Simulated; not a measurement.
# Zn2PHO5: field-gradient calculation (part 1 of 3)

System: Zn2PHO5 (Pnnm, 36 atoms in the cell).
Method: DFT, PBE, plane waves, PAW, spin-polarised.

The structure derives from a Materials Project entry. Some settings of this run were made unusual or wrong on purpose.

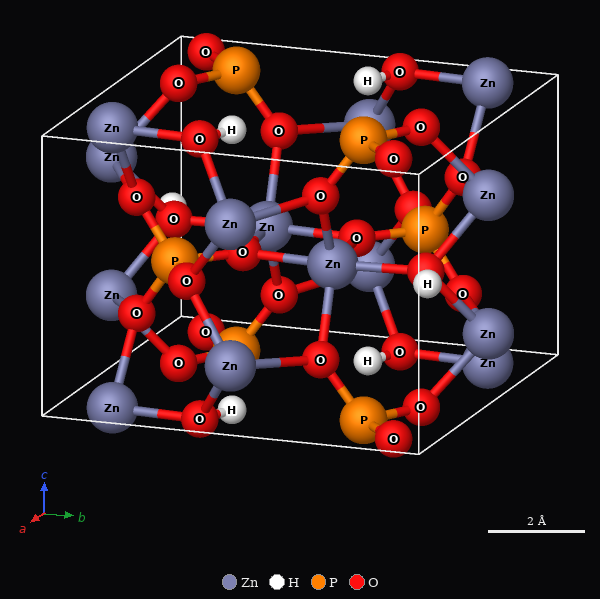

The structure as given in the input (ball-and-stick view of the cell of the calculation, seen slightly off an axis).

Input file:
```yaml
crystal:
  lattice:
    - [8.213562, 0.0, 0.0]
    - [0.0, 8.395985, 0.0]
    - [0.0, 0.0, 6.062492]
  atoms:
    - { symbol: Zn, position: [0.0, 0.5, 0.752782] }
    - { symbol: Zn, position: [0.5, 0.0, 0.747218] }
    - { symbol: Zn, position: [0.0, 0.5, 0.247218] }
    - { symbol: Zn, position: [0.5, 0.0, 0.252782] }
    - { symbol: Zn, position: [0.135597, 0.863196, 0.0] }
    - { symbol: Zn, position: [0.864403, 0.136804, 0.0] }
    - { symbol: Zn, position: [0.635597, 0.636804, 0.5] }
    - { symbol: Zn, position: [0.364403, 0.363196, 0.5] }
    - { symbol: H, position: [0.224535, 0.578633, 0.0] }
    - { symbol: H, position: [0.775465, 0.421367, 0.0] }
    - { symbol: H, position: [0.724535, 0.921367, 0.5] }
    - { symbol: H, position: [0.275465, 0.078633, 0.5] }
    - { symbol: P, position: [0.249676, 0.739188, 0.5] }
    - { symbol: P, position: [0.750324, 0.260812, 0.5] }
    - { symbol: P, position: [0.749676, 0.760812, 0.0] }
    - { symbol: P, position: [0.250324, 0.239188, 0.0] }
    - { symbol: O, position: [0.114922, 0.623666, 0.0] }
    - { symbol: O, position: [0.885078, 0.376334, 0.0] }
    - { symbol: O, position: [0.614922, 0.876334, 0.5] }
    - { symbol: O, position: [0.385078, 0.123666, 0.5] }
    - { symbol: O, position: [0.733696, 0.153032, 0.707683] }
    - { symbol: O, position: [0.266304, 0.846968, 0.707683] }
    - { symbol: O, position: [0.233696, 0.346968, 0.792317] }
    - { symbol: O, position: [0.766304, 0.653032, 0.792317] }
    - { symbol: O, position: [0.113754, 0.109077, 0.0] }
    - { symbol: O, position: [0.886246, 0.890923, 0.0] }
    - { symbol: O, position: [0.613754, 0.390923, 0.5] }
    - { symbol: O, position: [0.386246, 0.609077, 0.5] }
    - { symbol: O, position: [0.416354, 0.146989, 0.0] }
    - { symbol: O, position: [0.583646, 0.853011, 0.0] }
    - { symbol: O, position: [0.916354, 0.353011, 0.5] }
    - { symbol: O, position: [0.083646, 0.646989, 0.5] }
    - { symbol: O, position: [0.233696, 0.346968, 0.207683] }
    - { symbol: O, position: [0.766304, 0.653032, 0.207683] }
    - { symbol: O, position: [0.733696, 0.153032, 0.292317] }
    - { symbol: O, position: [0.266304, 0.846968, 0.292317] }
kpoints:
  mp_grid: { grid: [3, 3, 4] }
scf:
  occupations: { method: fermi_dirac, width: 0.02 }
  max_iter: 50
hamiltonian:
  xc: pbe
  pseudopotentials: { kind: paw }
output:
  forces: true
  stress: true
  populations: true
  efg:
    quadrupole_moments_barn: { Zn: 0.122, H: 0.00285783, O: -0.02558 }
    contact_densities: true
magnetization:
  spin_polarized: true
  initial_magnetization: 7
```

Launch command:
```bash
dft run input.yaml --threads 1 --pin off --max-ram 3072MiB --backend cpu --events-out ev --progress --plain --runs-dir out
```

The program's output:
```
Engine: dft, x86_64-unknown-linux-gnu
Pseudopotentials: kind: paw
Pseudopotential: Zn, paw, valence charge 12, recommended cutoff 420 eV (normal), Zn.paw
Pseudopotential: H, paw, valence charge 1, recommended cutoff 420 eV (normal), H.paw
Pseudopotential: P, paw, valence charge 5, recommended cutoff 420 eV (normal), P.paw
Pseudopotential: O, paw, valence charge 6, recommended cutoff 420 eV (normal), O.paw
Functional definition: PBE
  parameter kappa = 0.804
  parameter beta = 0.06672455060314922
  exchange = pbe_x(kappa = kappa, mu = beta*pi^2/3)
  correlation = pbe_c(beta = beta)
Crystal: 36 atoms, lattice volume = 418.075 Å³
Basis set: ecut = 420 eV, 8143 PW (Γ), exchange–correlation on 120×120×90 points (8 copies of the dense FFT grid, shifted against one another)
Bands: 160, of which v1, the nominal top of the filled ones, is band 120 counted from 1 (119 counted from 0)
Symmetry: 8 space group operations
Space group: Pnnm (ITA 58), of the structure as read, at distance tolerance 7.5e-5 Å
Magnetic group: BNS 58.393 (UNI 491), of the structure as read, at distance tolerance 7.5e-5 Å
k-points: 12 of 36
Non-local potential: Zn, projectors of the file, l = 0: 2, l = 1: 2, l = 2: 3, l = 3: 1
Non-local potential: H, projectors of the file, l = 0: 2, l = 1: 1
Non-local potential: P, projectors of the file, l = 0: 2, l = 1: 2, l = 2: 2
Non-local potential: O, projectors of the file, l = 0: 2, l = 1: 2, l = 2: 1
PAW form: soft (Blöchl's): semilocal exchange-correlation on the pseudo side does not see the compensation charge
PAW one-centre angular grid: Zn, 590 points (default); XC on 64 Gauss nodes
PAW one-centre angular grid: H, 110 points (default); XC on 64 Gauss nodes
PAW one-centre angular grid: P, 110 points (default); XC on 64 Gauss nodes
PAW one-centre angular grid: O, 110 points (default); XC on 64 Gauss nodes
Initial density: superposition of atomic densities (chi_scale 0.1, normalization cell, long waves kept (reshape's long-wave potential 0.20 eV rms))
Starting moments: Σ|m| = 7 μB on 36 of 36 sites
Initial wavefunctions: pseudopotential atomic-orbital guess
Functional: x = pbe(κ = 0.804, μ = 0.2195149727645171), c = pbe(β = 0.06672455060314922)
SCF iter   1: F=—  HF=-40996.191808 eV  |F-HF|=—  |Δ(HF+E_count)|=         —  Δρ=7.17e-2 (↑4.95e-2 ↓7.17e-2)  dr2=4.88e1  dr2_m=1.58e0  M=7.000 μB ∫|m|=7.015 μB  β_m=1.00  ethr=3.10e-3  ⟨swp⟩=7.1  Hψ=18020  notcnv=0  defer=169
preconditioner: auto → Kerker (q_TF=auto, 2.487 Å⁻¹)  [metal: Δε(μ)=0.017 eV  Ē_g=16.174 eV  σ=0.020 eV  W_gap=0.20  n_scr=108 (ndim 8)  ℏωp=28.1 eV  f_vac=0.107  D(μ)=20.26/eV (n_scr^D=176)]
spin=Collinear: Kerker preconditioning applied to the charge; magnetization (m = ρ↑ − ρ↓) channel mixes plain (no charge-response kernel on spin).
SCF iter   2: F=—  HF=-41005.200044 eV  |F-HF|=—  |Δ(HF+E_count)|=         —  Δρ=5.04e-2 (↑3.64e-2 ↓5.04e-2)  dr2=2.03e1  dr2_m=1.72e0  M=0.000 μB ∫|m|=0.825 μB  β_m=0.30  ethr=3.10e-3  ⟨swp⟩=2.4  Hψ=7027  notcnv=0  defer=751
Mixer restart at iter 2: flushing history
preconditioner: auto → Resta (q_TF=auto, 2.487 Å⁻¹)  ε∞=4.1  [insulator: Δε(μ)=3.053 eV  Ē_g=16.091 eV  σ=0.020 eV  W_gap=1.00  n_scr=108 (ndim 8)  ℏωp=28.1 eV  f_vac=0.106  D(μ)=0.00/eV (n_scr^D=0)  ε∞_Penn≈4.1]
spin=Collinear: Resta preconditioning applied to the charge; magnetization (m = ρ↑ − ρ↓) channel mixes plain (no charge-response kernel on spin).
SCF iter   3: F=—  HF=-41001.559019 eV  |F-HF|=—  |Δ(HF+E_count)|=    3.64e0  Δρ=3.12e-2 (↑2.51e-2 ↓3.12e-2)  dr2=7.90e0  dr2_m=9.00e-1  M=0.000 μB ∫|m|=0.647 μB  β_m=0.30  ethr=3.10e-3  ⟨swp⟩=3.0  Hψ=6523  notcnv=0  defer=753
SCF iter   4: F=—  HF=-40999.286088 eV  |F-HF|=—  |Δ(HF+E_count)|=    2.27e0  Δρ=1.63e-2 (↑1.63e-2 ↓1.21e-2)  dr2=9.21e-1  dr2_m=4.80e-1  M=0.000 μB ∫|m|=0.494 μB  β_m=0.30  ethr=3.10e-3  ⟨swp⟩=3.1  Hψ=6489  notcnv=0  defer=805
SCF iter   5: F=—  HF=-40999.259289 eV  |F-HF|=—  |Δ(HF+E_count)|=   2.68e-2  Δρ=9.15e-3 (↑8.00e-3 ↓9.15e-3)  dr2=1.23e-1  dr2_m=2.55e-1  M=0.000 μB ∫|m|=0.378 μB  β_m=0.30  ethr=3.84e-4  ⟨swp⟩=3.0  Hψ=6824  notcnv=0  defer=822
SCF iter   6: F=—  HF=-40999.348392 eV  |F-HF|=—  |Δ(HF+E_count)|=   8.91e-2  Δρ=6.76e-3 (↑6.13e-3 ↓6.76e-3)  dr2=8.13e-2  dr2_m=1.38e-1  M=0.000 μB ∫|m|=0.290 μB  β_m=0.30  ethr=5.13e-5  ⟨swp⟩=3.3  Hψ=5462  notcnv=0  defer=822
SCF iter   7: F=—  HF=-40999.407165 eV  |F-HF|=—  |Δ(HF+E_count)|=   5.88e-2  Δρ=4.54e-3 (↑4.37e-3 ↓4.54e-3)  dr2=1.40e-2  dr2_m=7.41e-2  M=0.000 μB ∫|m|=0.225 μB  β_m=0.30  ethr=3.39e-5  ⟨swp⟩=3.0  Hψ=5652  notcnv=0  defer=822
SCF iter   8: F=—  HF=-40999.426228 eV  |F-HF|=—  |Δ(HF+E_count)|=   1.91e-2  Δρ=3.32e-3 (↑3.32e-3 ↓3.24e-3)  dr2=3.52e-3  dr2_m=4.04e-2  M=0.000 μB ∫|m|=0.173 μB  β_m=0.30  ethr=5.81e-6  ⟨swp⟩=2.0  Hψ=5715  notcnv=0  defer=822
Mixer restart at iter 8: flushing history
spin-set hold released at iteration 8 (site moments contracting): the magnetisation degrees of freedom join the quasi-Newton model from the next iteration; the mixer history was flushed
SCF iter   9: F=—  HF=-40999.438083 eV  |F-HF|=—  |Δ(HF+E_count)|=   1.19e-2  Δρ=2.44e-3 (↑2.44e-3 ↓2.42e-3)  dr2=2.32e-3  dr2_m=2.22e-2  M=0.000 μB ∫|m|=0.134 μB  β_m=0.65  ethr=1.46e-6  ⟨swp⟩=2.0  Hψ=5635  notcnv=0  defer=822
SCF iter  10: F=—  HF=-40999.453796 eV  |F-HF|=—  |Δ(HF+E_count)|=   1.57e-2  Δρ=2.05e-4 (↑2.05e-4 ↓1.32e-4)  dr2=4.20e-4  dr2_m=4.50e-5  M=0.000 μB ∫|m|=0.014 μB  β_m=0.80  ethr=9.65e-7  ⟨swp⟩=3.0  Hψ=6720  notcnv=0  defer=822
SCF iter  11: F=—  HF=-40999.454085 eV  |F-HF|=—  |Δ(HF+E_count)|=   2.89e-4  Δρ=1.27e-4 (↑1.13e-4 ↓1.27e-4)  dr2=2.06e-4  dr2_m=3.08e-6  M=0.000 μB ∫|m|=0.004 μB  β_m=0.70  ethr=1.75e-7  ⟨swp⟩=2.4  Hψ=5835  notcnv=0  defer=822
SCF iter  12: F=—  HF=-40999.454055 eV  |F-HF|=—  |Δ(HF+E_count)|=   3.04e-5  Δρ=2.84e-5 (↑2.62e-5 ↓2.84e-5)  dr2=3.66e-5  dr2_m=4.78e-7  M=0.000 μB ∫|m|=0.001 μB  β_m=0.84  ethr=8.58e-8  ⟨swp⟩=2.0  Hψ=5458  notcnv=0  defer=822
SCF iter  13: F=—  HF=-40999.453744 eV  |F-HF|=—  |Δ(HF+E_count)|=   3.11e-4  Δρ=3.04e-5 (↑2.96e-5 ↓3.04e-5)  dr2=1.25e-5  dr2_m=7.33e-8  M=0.000 μB ∫|m|=0.000 μB  β_m=0.81  ethr=1.53e-8  ⟨swp⟩=2.0  Hψ=6308  notcnv=0  defer=822
SCF iter  14: F=—  HF=-40999.453742 eV  |F-HF|=—  |Δ(HF+E_count)|=   2.44e-6  Δρ=1.29e-5 (↑1.29e-5 ↓1.01e-5)  dr2=1.96e-6  dr2_m=7.69e-8  M=0.000 μB ∫|m|=0.001 μB  β_m=0.76  ethr=5.22e-9  ⟨swp⟩=2.0  Hψ=5788  notcnv=0  defer=822
SCF iter  15: F=—  HF=-40999.453741 eV  |F-HF|=—  |Δ(HF+E_count)|=   5.41e-7  Δρ=4.28e-6 (↑4.28e-6 ↓2.65e-6)  dr2=1.18e-7  dr2_m=2.22e-8  M=0.000 μB ∫|m|=0.000 μB  β_m=0.87  ethr=8.19e-10  ⟨swp⟩=2.9  Hψ=6043  notcnv=0  defer=822
SCF iter  16: F=—  HF=-40999.453741 eV  |F-HF|=—  |Δ(HF+E_count)|=   3.47e-8  Δρ=3.15e-6 (↑2.31e-6 ↓3.15e-6)  dr2=8.16e-8  dr2_m=4.06e-9  M=0.000 μB ∫|m|=0.000 μB  β_m=0.79  ethr=4.17e-11  ⟨swp⟩=15.3  Hψ=23768  notcnv=0
SCF iter  17: F=—  HF=-40999.453741 eV  |F-HF|=—  |Δ(HF+E_count)|=   1.62e-8  Δρ=5.90e-7 (↑5.90e-7 ↓3.31e-7)  dr2=1.88e-9  dr2_m=2.81e-10  M=0.000 μB ∫|m|=0.000 μB  β_m=0.79  ethr=3.40e-11  ⟨swp⟩=4.2  Hψ=10397  notcnv=0
SCF iter  18: F=-40999.453741 eV  HF=-40999.453741 eV  |F-HF|=4.58e-10  |Δ(HF+E_count)|=  2.04e-10  Δρ=2.01e-7 (↑2.01e-7 ↓2.01e-7)  dr2=3.61e-10  dr2_m=2.44e-11  M=0.000 μB ∫|m|=0.000 μB  ethr=1.00e-12  ⟨swp⟩=3.1  Hψ=7912  notcnv=0
SCF 1 converged in 18 iterations: F = -40999.453741 eV  dr2 = 3.61e-10
  greatest PAW one-centre occupation: 0.994 electrons in one spin orbital (limit 2), on the Zn atom at site 3 (counted from 0), in its partial waves of l = 2
```

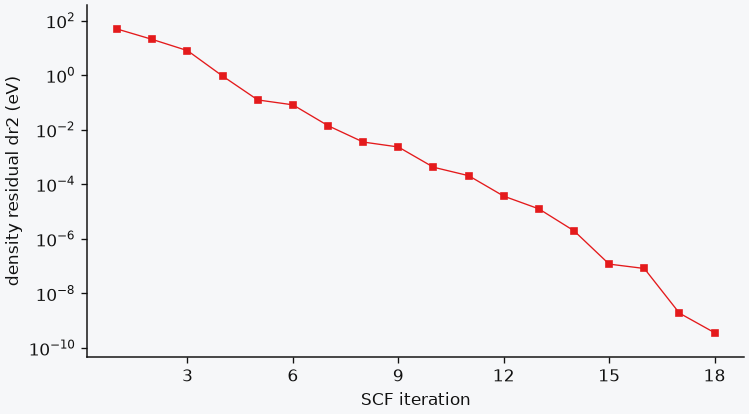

Convergence of the self-consistent field: density residual dr2 against the SCF iteration. The residual falls at every step.

```
WARN: the starting moments were not kept: the SCF closed with an absolute magnetisation of 1.1e-5 μB, where they sum to 7 μB in size (36 sites). That is at most 0.1 of that sum. Measured as dr2_m measures the in/out step, that magnetisation stands 5.3e-12 eV from none, at or under the dr2_threshold of 1.0e-7 eV: it is no larger than a step whose dr2_m would equal this threshold. The system may hold no moment; this SCF shows only that its start led to no more than that. To try another start: raise the starting moments (crystal.atoms[].spin, magnetization.per_species, magnetization.initial_magnetization, or on a non-collinear deck that types none of these the spinor_matrix: blocks that start its atoms; where the total moment is fixed, keep their sum and leave initial_magnetization as it is; typed ones take the place of any that the run laid by itself, positive ones on a crystal's lanthanoids without a Hubbard term where scf.initial_density.shell_occupations: [] is typed) or, if the notice of its spin-set hold's release reads "site moments contracting" or "site moments show no strong build", lengthen the hold (scf.mixing.spin_hold: { on: { confirm: 4 } }). Each may lead to a state that holds a moment. A second SCF, from the converged charge density, with the starting moments and any scf.initial_density.shell_occupations laid on it anew, would have followed, and was not run: the deck does not ask for one (magnetization.retry_lost_moments is false, the default). To let it run, set magnetization.retry_lost_moments: true and run the deck again, where that key's refused combinations let it; where memory then withholds it, that run's warning says so.
SCF converged after 18 iterations
Magnetization: 0.0000 μB (120.0000 up, 120.0000 down)
Absolute magnetization: 0.0000 μB (∫|ρ↑−ρ↓|, with the PAW one-centre terms)
Spin contamination: 0.0000 ħ² per cell (⟨S²⟩ above its minimum at these occupations)
Per-site moments (μB) at R_I (Å): [(-6.268472041517982e-9, 0.8469136844361382), (-6.268472069377626e-9, 0.8469136844361382), (-6.268472173037848e-9, 0.846913684436138), (-6.2684720631472684e-9, 0.846913684436138), (-1.6199305267766126e-8, 0.8325269342854364), (-1.6199305520552776e-8, 0.8325269342854367), (-1.6199305397931542e-8, 0.8325269342854364), (-1.6199305246676773e-8, 0.8325269342854368), (-6.534647634800456e-9, 0.4027995837954029), (-6.5346476267151475e-9, 0.402799583795403), (-6.534647645990475e-9, 0.402799583795403), (-6.534647634745498e-9, 0.4027995837954028), (1.3666618297243624e-7, 0.6420712341741589), (1.3666618295013627e-7, 0.6420712341741586), (1.366661830087475e-7, 0.642071234174159), (1.3666618291633815e-7, 0.6420712341741589), (6.08207185339023e-8, 0.4027995837954029), (6.082071855231572e-8, 0.402799583795403), (6.082071854998976e-8, 0.402799583795403), (6.082071853069412e-8, 0.4027995837954028), (-4.0140605384963495e-7, 0.6420712341741586), (-4.014060537159217e-7, 0.6420712341741589), (-4.014060537766487e-7, 0.6420712341741589), (-4.014060538340934e-7, 0.642071234174159), (-2.828990824633151e-7, 0.6458792698384118), (-2.828990824972009e-7, 0.6458792698384118), (-2.8289908242683417e-7, 0.6458792698384118), (-2.828990824259719e-7, 0.6458792698384118), (-9.963454753277995e-8, 0.6468368850630958), (-9.963454749431017e-8, 0.6468368850630959), (-9.963454758758414e-8, 0.646836885063096), (-9.963454759258261e-8, 0.6468368850630957), (-4.0140605371434955e-7, 0.6420712341741589), (-4.014060537954542e-7, 0.642071234174159), (-4.014060537485008e-7, 0.6420712341741588), (-4.014060537526036e-7, 0.642071234174159)]
Free energy (F): -40999.453741 eV
Harris-Foulkes:  -40999.453741 eV  (|F-HF|=4.58e-10)
Internal energy: -40999.453741 eV  (E = F + TS)
E sigma→0 (E₀):  -40999.453741 eV
Fermi energy:    5.985826 eV
--- Per-component energies (eV) ---
  E_band       = -441.774668
  E_kinetic    = 4943.153449
  E_local      = -25909.963776  (includes V_loc(G=0)·N_el)
  E_nonlocal   = 6066.372722
  E_hartree    = 10534.629340
  E_xc         = -2848.396194
  E_vxc        = -2580.687334  (∫ρ·V_xc dr)
  E_paw        = -20129.465678  (= ΣΔE_a)
  E_vpaw       = -4029.949605  (= ΣTr[D̂ρ^β])
  E_aug_tail   = 0.041586  (compensation charges beyond the density's cutoff)
  E_ewald      = -13655.825189
  E_smearing   = -0.000000  (= −TS)
  E_closure    = 0.000000  (closes the sum)
  Σ components = -40999.453741   (vs F -40999.453741, Δ=0.00e0)
--- Forces (eV/Å), atoms counted from 1 ---
  atom   1  Zn     0.00000000     0.00000000     0.02863203
  atom   2  Zn     0.00000000     0.00000000    -0.02863203
  atom   3  Zn     0.00000000    -0.00000000    -0.02863203
  atom   4  Zn     0.00000000     0.00000000     0.02863203
  atom   5  Zn    -0.00642803    -0.03493554     0.00000000
  atom   6  Zn     0.00642803     0.03493554     0.00000000
  atom   7  Zn    -0.00642803     0.03493554     0.00000000
  atom   8  Zn     0.00642803    -0.03493554     0.00000000
  atom   9  H     -0.10002976     0.02313473     0.00000000
  atom  10  H      0.10002976    -0.02313473     0.00000000
  atom  11  H     -0.10002976    -0.02313473     0.00000000
  atom  12  H      0.10002976     0.02313473     0.00000000
  atom  13  P      0.00768105     0.00260750     0.00000000
  atom  14  P     -0.00768105    -0.00260750     0.00000000
  atom  15  P      0.00768105    -0.00260750     0.00000000
  atom  16  P     -0.00768105     0.00260750     0.00000000
  atom  17  O      0.02805259    -0.02747771     0.00000000
  atom  18  O     -0.02805259     0.02747771     0.00000000
  atom  19  O      0.02805259     0.02747771     0.00000000
  atom  20  O     -0.02805259    -0.02747771     0.00000000
  atom  21  O      0.00220472    -0.04009547     0.07439329
  atom  22  O     -0.00220472     0.04009547     0.07439329
  atom  23  O      0.00220472     0.04009547    -0.07439329
  atom  24  O     -0.00220472    -0.04009547    -0.07439329
  atom  25  O     -0.09339433    -0.07570143     0.00000000
  atom  26  O      0.09339433     0.07570143     0.00000000
  atom  27  O     -0.09339433     0.07570143     0.00000000
  atom  28  O      0.09339433    -0.07570143     0.00000000
  atom  29  O      0.09392283    -0.07310800     0.00000000
  atom  30  O     -0.09392283     0.07310800     0.00000000
  atom  31  O      0.09392283     0.07310800     0.00000000
  atom  32  O     -0.09392283    -0.07310800     0.00000000
  atom  33  O      0.00220472     0.04009547     0.07439329
  atom  34  O     -0.00220472    -0.04009547     0.07439329
  atom  35  O      0.00220472    -0.04009547    -0.07439329
  atom  36  O     -0.00220472     0.04009547    -0.07439329
  max |Σ_I F_I| component: 8.33e-17 eV/Å
--- Stress (GPa, compression-positive) ---
       -0.047156       0.000000       0.000000
        0.000000      -0.108573       0.000000
        0.000000       0.000000      -0.081130
  P = ⅓ Tr σ = -0.0790 GPa (-0.790 kbar)
```

Of two timed runs behind this (inputs of 36 atoms), the shorter took 53 s of wall time and the longer 2.5 min, on one thread of Intel Xeon 6975P-C (Granite Rapids). The hosts were shared, so the times are rough. The program was a development build.
